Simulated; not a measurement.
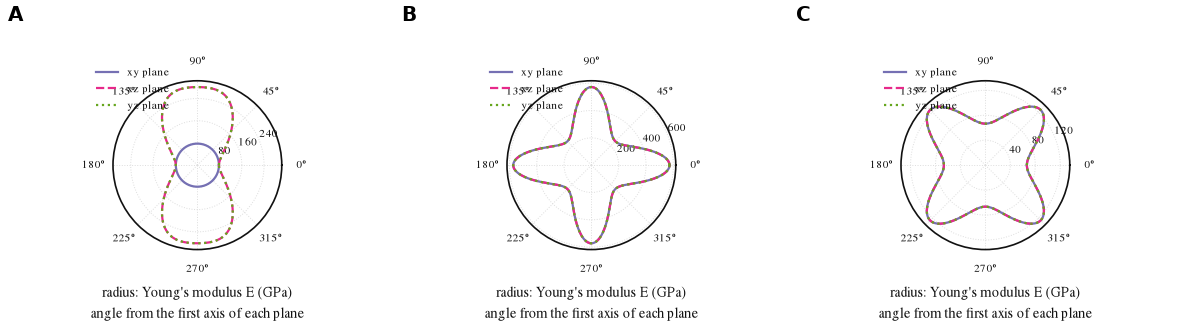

Each panel shows the Young's modulus as a function of direction in the xy, xz and yz planes for one of these solids: Ag, Fm-3m (No. 225), 16.0 Å³/atom, ions relaxed; HfO₂, Fm-3m (No. 225), 10.4 Å³/atom, ions relaxed; MgO, P6_3/mmc (No. 194), 10.6 Å³/atom, ions relaxed.

Method: elastic stress-strain coefficients at zero temperature from small strains of the given cell, Voigt order xx yy zz yz xz xy, Cartesian axes of the cell vectors; plane waves with PAW datasets, Γ-centred k mesh. Level: PBEsol, no spin polarisation.

### Which panel belongs to which solid?

A is MgO (E along x, y, z: 77.6, 77.6, 281 GPa); B is HfO₂ (E along x, y, z: 572, 572, 572 GPa); C is Ag (E along x, y, z: 66.5, 66.5, 66.5 GPa).

For Ag, limits of the calculation: metal sensitive to the k mesh.

Cost: 3 timed runs behind this (PBEsol elastic-constant) took 31 s to 2 min of wall time each, on one thread of Arm Neoverse V1 or Arm Neoverse V2. The hosts were shared with other jobs. The program was a development build.
